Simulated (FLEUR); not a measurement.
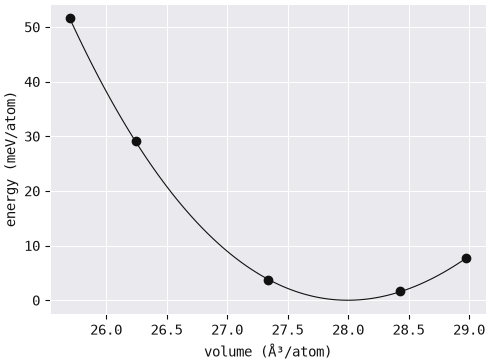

Plotted: energy against volume.

Computed with FLEUR MaX-R8.1 (later development tree): all-electron LAPW DFT, no spin polarisation; energies at scaled volumes of the given cell, shape and fractions fixed, counted from the fit's minimum, third-order Birch-Murnaghan fit. Level: r2SCAN.

Question: For which of these solids was it computed?
A. TePb, Fm-3m (No. 225)
B. LaP, Fm-3m (No. 225)
C. Rh, Fm-3m (No. 225)

Answer: B, LaP: energy from 1.63 meV/atom to 51.59 meV/atom, V0 28 Å³/atom, B0 76.3 GPa. The others give: Rh, energy from 0.11 meV/atom to 55.56 meV/atom, V0 13.72 Å³/atom, B0 283 GPa; TePb, energy from 0.05 meV/atom to 46.59 meV/atom, V0 34.92 Å³/atom, B0 42.4 GPa.

For TePb, limits of the calculation: spin-orbit coupling left out, heavy elements.
